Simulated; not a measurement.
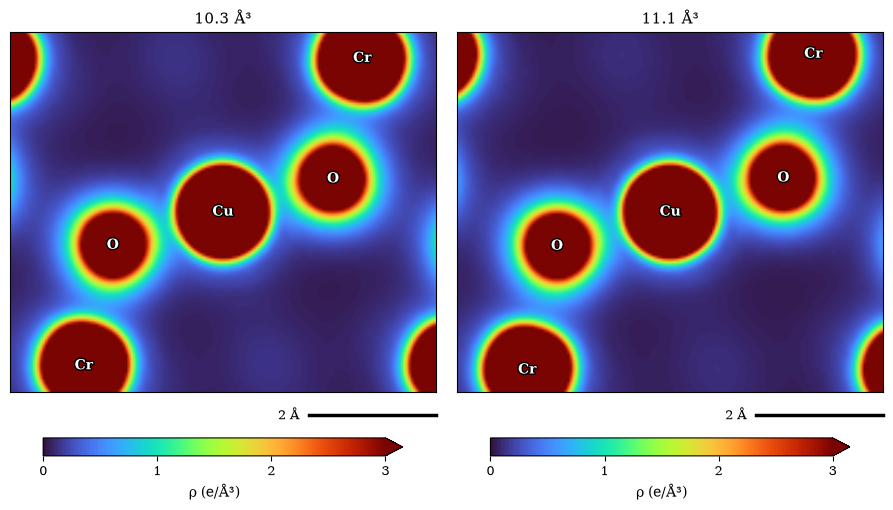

CrCuO$_{2}$. The valence pseudo-density of cells scaled evenly to different volumes (given per atom above each panel), on the (101̄) plane of each (indices in the axes of the cell below), at one length scale and on one colour scale.

Spin-polarised.

These are results of an electronic-structure code, Kohn-Sham DFT of a periodic cell, PBE, JTH PAW, not measurements.

Core electrons are frozen (PAW), and the valence fields are smoothed inside the atomic spheres.

The largest cell:

```cif
data_structure
_symmetry_space_group_name_H-M 'P 1'
_symmetry_Int_Tables_number 1
_cell_length_a 2.9931
_cell_length_b 5.9923
_cell_length_c 2.9931
_cell_angle_alpha 104.462
_cell_angle_beta 60.000
_cell_angle_gamma 104.462
_cell_volume 44.52
loop_
_atom_site_label
_atom_site_type_symbol
_atom_site_fract_x
_atom_site_fract_y
_atom_site_fract_z
_atom_site_occupancy
Cu1 Cu 0.00000 0.00000 0.00000 1
Cr1 Cr 0.50000 0.50000 0.50000 1
O1 O 0.89208 0.67624 0.89208 1
O2 O 0.10792 0.32376 0.10792 1
```

| volume (Å³/atom) | Cu–O contact in the plane (Å) | ρ at its midpoint (e/Å³) | pressure (GPa) | gap on the mesh (eV) | largest moment (μB) | 
| --- | --- | --- | --- | --- | --- |
| 10.26 | 1.808 | 0.967 | 17.8 | 0.87 | 2.33 | 
| 10.91 | 1.845 | ? | ? | ? | ? | 
| 11.13 | 1.858 | 0.809 | 0.8 | 1.08 | 2.41 | 

**Estimate the missing row, and compare with the calculation.**

Over the known rows ln ρ falls by 3.57 per Å of Cu–O distance (the line through the two), which gives 0.847 e/Å³ at 1.845 Å; the calculation gives 0.844 e/Å³. For the pressure, a straight line in volume between the neighbouring rows gives 5.1 GPa; the calculation gives 4.4, lower because pressure rises ever faster on compression. For the gap on the mesh, a straight line in volume between the neighbouring rows gives 1.03 eV; the calculation gives 1.09. For the largest moment, a straight line in volume between the neighbouring rows gives 2.39 μB; the calculation gives 2.39.

Run times: 3 timed runs behind this (PBE single point; inputs of 4 atoms) needed 28 to 31 s of wall time each, on 2 threads of Intel Xeon 6975P-C (Granite Rapids). Launch command: `dft run input.yaml --threads 2 --pin off --max-ram 5120MiB --backend cpu --events-out ev --progress --plain --runs-dir out`. The hosts were shared with other jobs. The program was a development build.
